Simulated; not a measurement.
System: MgTe.

Input

```
crystal:
  lattice:
    - [0.0, 2.97239522, 2.97239522]
    - [2.97239522, 0.0, 2.97239522]
    - [2.97239522, 2.97239522, 0.0]
  atoms:
    - { symbol: Mg, position: [0.0, 0.0, 0.0] }
    - { symbol: Te, position: [0.5, 0.5, 0.5] }
basis:
  ecutwfc: 500
kpoints:
  mp_grid: { grid: [8, 8, 8] }
hamiltonian:
  xc: r2scan
scf:
  occupations: { method: gaussian, width: 0.02 }
output:
  forces: true
  stress: true
  eigenvalues: true
  write_density: true
  write_potential: true
  elf: true
  volumetric_format: npy
relax:
  adjacent_minimum: "off"
  f_tol: 0.005
  max_steps: 80
  cell: { stress_tol: 0.05 }
```

Run with:

```sh
dft run input.yaml --threads 1 --pin off --max-ram 2560MiB --backend cpu --events-out ev --progress --plain --runs-dir out
```

Below, planes, directions and counts refer to the conventional cell (a = 5.95 Å, b = 5.95 Å, c = 5.95 Å, α = 90.00°, β = 90.00°, γ = 90.00°).

The fields are those of the relaxed geometry.

Space group Fm-3m; a structure from a database of computed crystals, not necessarily the ambient phase.

These are results of DFT r2SCAN, scalar-relativistic, plane waves, PAW, not measurements.

> What can the converged valence pseudo-density and electron localisation function tell about the bonding?

Mg–Te (2.98 Å): ρ is about 0.23 e/Å³ halfway; the ELF peaks at about 0.80 in the valence shell of Te, 1.4 Å from its nucleus, and is about 0.80 at the midpoint.

> Metal or insulator at this level of theory?

It is gapped, with a Kohn–Sham gap of 1.00 eV on the k-point mesh, an upper bound to the gap of this method.

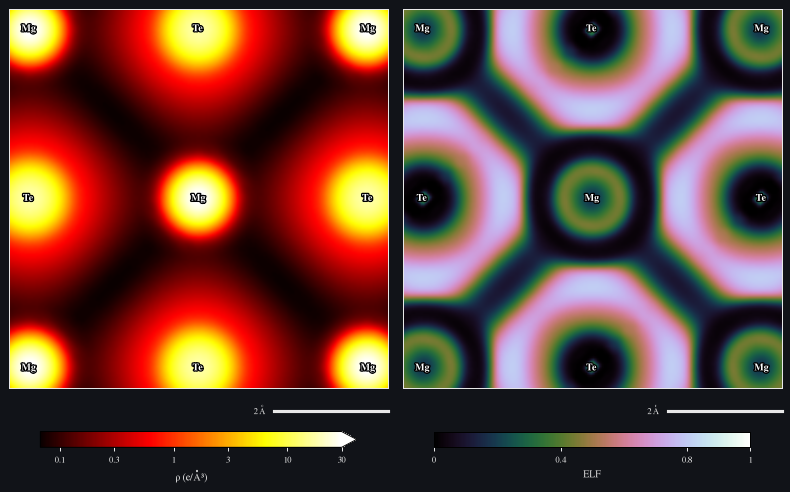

Computed valence pseudo-density and electron localisation function on the (010) plane of the conventional cell, in this order. 

Core electrons are frozen (PAW), and the valence fields are smoothed inside the atomic spheres.

Time and hardware: the r2SCAN cell relaxation behind this (2 atoms in its input) needed 14 s of wall time on one thread of Arm Neoverse V1. The host was shared, so the time is rough. The program was a development build.
